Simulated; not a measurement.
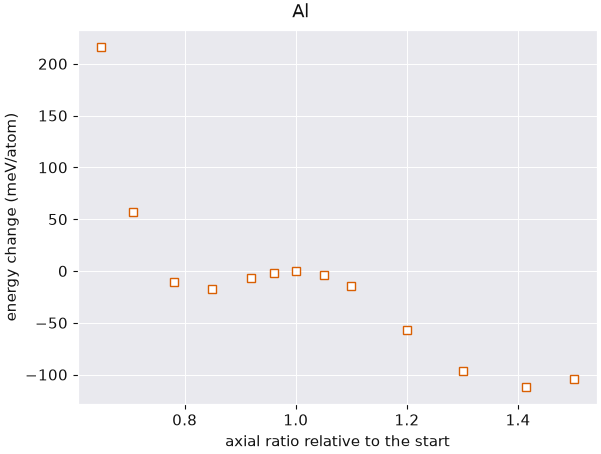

The figure shows the energy change against relative axial ratio for Al, space group Im-3m (No. 229).

Starting cell:
```
CELL_PARAMETERS angstrom
-1.59122 1.59122 1.59122
1.59122 -1.59122 1.59122
1.59122 1.59122 -1.59122
ATOMIC_POSITIONS crystal
Al 0.00000 0.00000 0.00000
```

How it was computed, with an electronic-structure code: deformation of a crystal at fixed volume, lengths along the axis scaled against those across it, fractional coordinates fixed, by plane-wave density functional theory with PAW datasets, free energies less that of the undisturbed cell, pressure positive in compression; scalar-relativistic. Level: r2SCAN, no spin polarisation.

```json
{"setting": "wave cutoff", "value": "500 eV"}
{"setting": "k mesh", "value": "24×24×24"}
{"setting": "occupations", "value": "Gaussian"}
{"setting": "smearing width", "value": "0.15 eV"}
{"setting": "k shift", "value": "(0, 0, 0) (mesh steps)"}
{"setting": "start", "value": "as given"}
{"setting": "path", "value": "tetragonal"}
{"setting": "axis direction", "value": "(0, 0, 1) (Cartesian unit vector)"}
```

From this curve and the settings, what does the calculation give for the pressure at the same points?

The pressure goes from 10.8 GPa at relative axial ratio 0.650 to −0.8 GPa at 1.500, not monotonically, with a low of −1.2 GPa at 1.414, and changes sign near 1.21.

```
axial ratio relative to the start  pressure (GPa)
                            0.650            10.8
                            0.707             5.3
                            0.780             2.0
                            0.850             0.9
                            0.920             0.5
                            0.960             0.5
                            1.000             0.5
                            1.050             0.4
                            1.100             0.4
                            1.200             0.0
                            1.300            -0.6
                            1.414            -1.2
                            1.500            -0.8
```

Note: reference crystal is not relaxed.

Timing: 13 of the runs behind this (r2SCAN single point) needed 3.7 to 68 s of wall time each (median 46 s), on one thread of AMD EPYC (Zen 3) or Intel Xeon Platinum 8488C (Sapphire Rapids). Launch command: `dft run input.yaml --threads 1 --pin off --max-ram 2560MiB --backend cpu --events-out ev --progress --plain --runs-dir out`. The hosts were shared, and the program was a development build.
